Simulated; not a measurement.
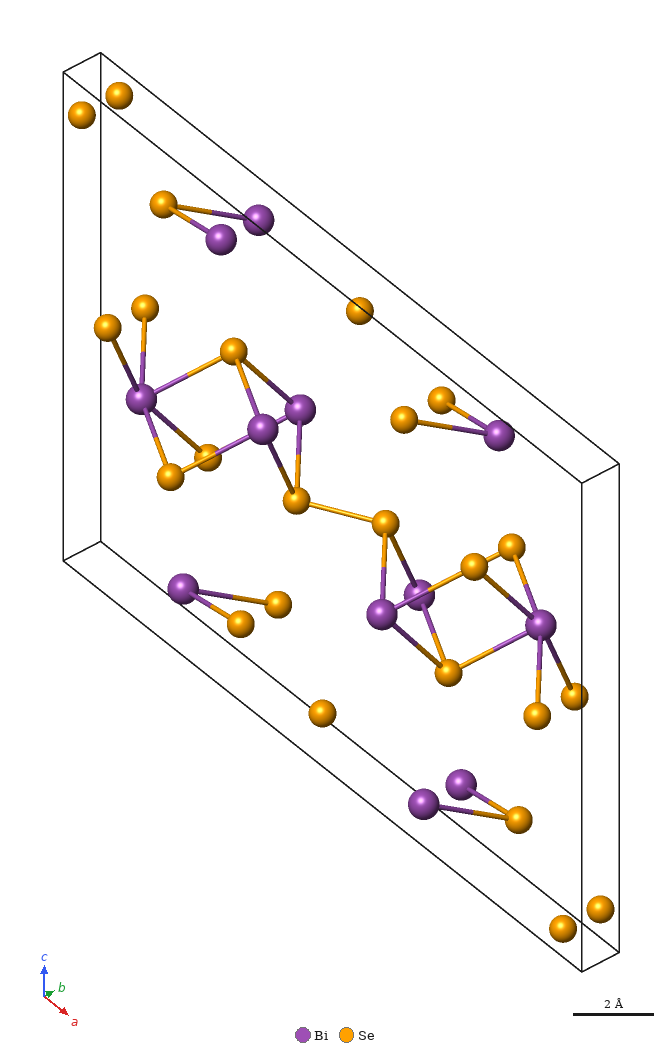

The figure gives a ball-and-stick picture of the atoms, viewed slightly off an axis. Atoms at the boundary of the conventional unit cell (the box) are drawn once for each face, edge or corner they touch.

Contacts drawn as bonds: Bi–Se up to 3.48 Å, Se–Se up to 2.78 Å (cut-off distances).

The composition is BiSe2.

> What does the coordination shell of Bi look like?

Each Bi has five Se in a distorted square pyramidal arrangement at about 2.7 to 3.0 Å.

> In how many dimensions do the bonds extend?

The contacts within bonding distance build BiSe2 layers parallel to (001).

The structure was taken from a structure listed in the Materials Project. Earlier steps of the study, as a rule a relaxation of our own, may have changed the cell and positions, so they can lie some per cent off the listed ones. The program was used for an electronic-structure calculation on it.

The run behind this (12 atoms in its input, 2 SCF iterations) needed 6.4 min on 2 threads of virtual AMD Turin (Zen 5), with a peak memory of 3 GiB. The host was shared, so the time is rough. The program was a development build.
